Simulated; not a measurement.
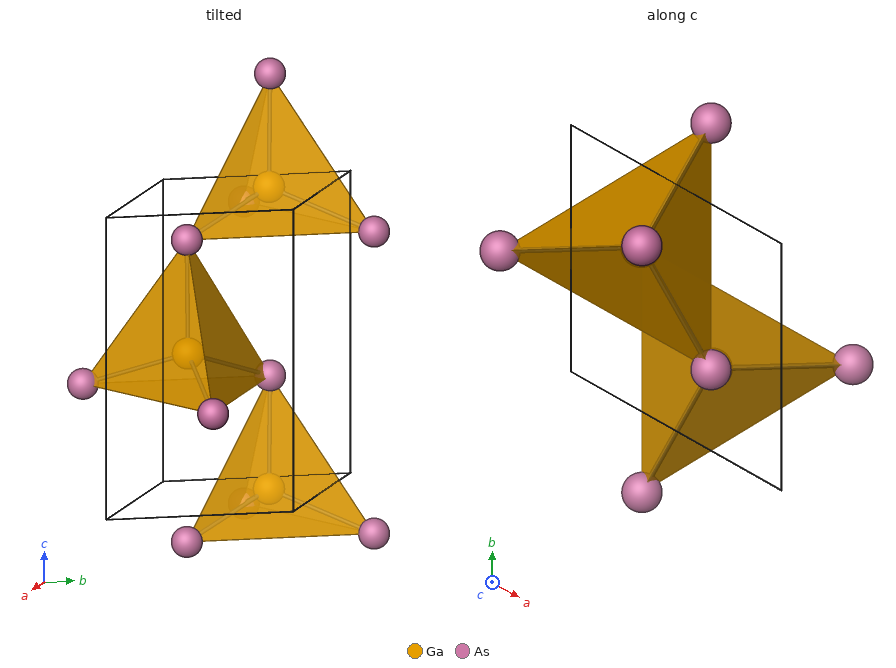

Drawn in the polyhedral manner and seen slightly off an axis and along the c axis. The wireframe shows the simulation cell. A few atoms beyond the faces are included.

This input was run:
```yaml
crystal:
  lattice:
    - [3.9949089357, 0.0, 0.0]
    - [-1.9974544679, 3.546530909, 0.0]
    - [0.0, 0.0, 6.5830331306]
  atoms:
    - { symbol: Ga, position: [0.3326673331, 0.6653346662, 0.9992568936] }
    - { symbol: Ga, position: [0.6673326669, 0.3346653338, 0.4992568936] }
    - { symbol: As, position: [0.3362184225, 0.6724368451, 0.3747431064] }
    - { symbol: As, position: [0.6637815775, 0.3275631549, 0.8747431064] }
kpoints:
  mp_grid: { grid: [12, 12, 4] }
  band_path:
    path:
      - [0.0, 0.0, 0.0]
      - [0.5, 0.0, 0.0]
      - [0.3333333333, 0.3333333333, 0.0]
      - [0.0, 0.0, 0.5]
      - [0.5, 0.0, 0.5]
      - [0.3333333333, 0.3333333333, 0.5]
    npoints: 1
hamiltonian:
  xc: r2scan
scf:
  occupations: { method: fixed }
  n_extra_bands: 5
output:
  forces: true
  stress: true
  eigenvalues: true
  write_density: true
  write_potential: true
  elf: true
  volumetric_format: npy
```
Run as:
```sh
dft run input.yaml --threads 4 --pin off --max-ram 4608MiB --backend cpu --events-out ev --progress --plain --runs-dir out
```

Results below were computed with an electronic-structure code, DFT, r2SCAN, plane waves, PAW; the settings were plane-wave cutoff 500 eV, a 12×12×4 k-point mesh, no spin polarisation.

What does the calculation say: metal or gapped?

Answer. A semiconductor at this level, with a gap of 0.73 eV, direct.

Which way would the volume go on relaxing?

Answer. The computed pressure is -1.7 GPa (stretched: it would shrink). The stress isn't hydrostatic: its largest component is 3.4 GPa in size.

Starting structure: a structure listed in the Materials Project. The cell was then strained or its atoms displaced on purpose. It was the input of a calculation with the program.

Timing: the r2SCAN single point behind this (4 atoms in its input) needed 53 s of wall time on 4 threads of Intel Xeon at 2.5 GHz (Skylake/Cascade Lake), with a peak memory of 0.8 GiB. The host was shared, and the program was a development build.
